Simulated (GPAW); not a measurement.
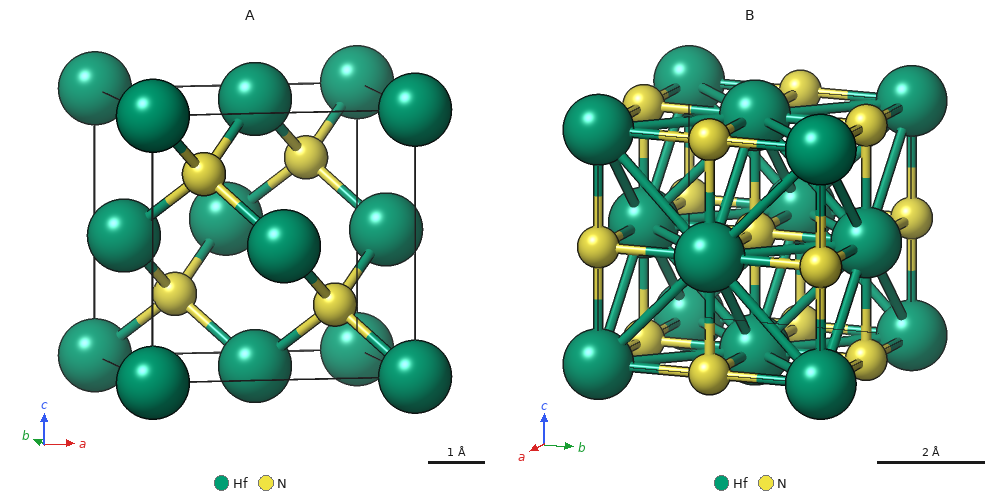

Two structures of HfN, each relaxed (cell and atoms) at zero pressure; conventional cells in solid outline, small ones repeated, each panel with its own scale. Alike in all runs: GPAW 26.7.0; functional PBEsol; potentials PAW data sets generated in the run's folder for this functional; cutoff 800 eV; occupations fermi-dirac, width 0.05 eV; no spin polarisation; no spin-orbit coupling.

Name the structure in each panel.

A: zinc blende type, F-43m; B: rock salt (NaCl type), Fm-3m.

Rank them by energy, lowest first.

B, then A (+363 meV/atom), static energies at zero smearing.

Collect the results in a table.

| panel | space group | E − E(lowest) (meV/atom) | volume (Å³/atom) |
| --- | --- | --- | --- |
| B | Fm-3m | 0 | 11.4 |
| A | F-43m | 363 | 14.5 |

The starts are database entries or structure types tried for this composition, and the most stable form need not be among them.

Caveat: the grids may change between steps; spin-orbit coupling is left out, which matters for Hf, if less for volumes and forces than for levels.

Run times: of two timed runs behind this (PBEsol cell relaxation; inputs of 2 atoms), the shorter took 27 s of wall time and the longer 50 s, on one thread of AMD EPYC 9R45 (Zen 5) or Arm Neoverse V2. The hosts were shared with other jobs, which can slow a run.
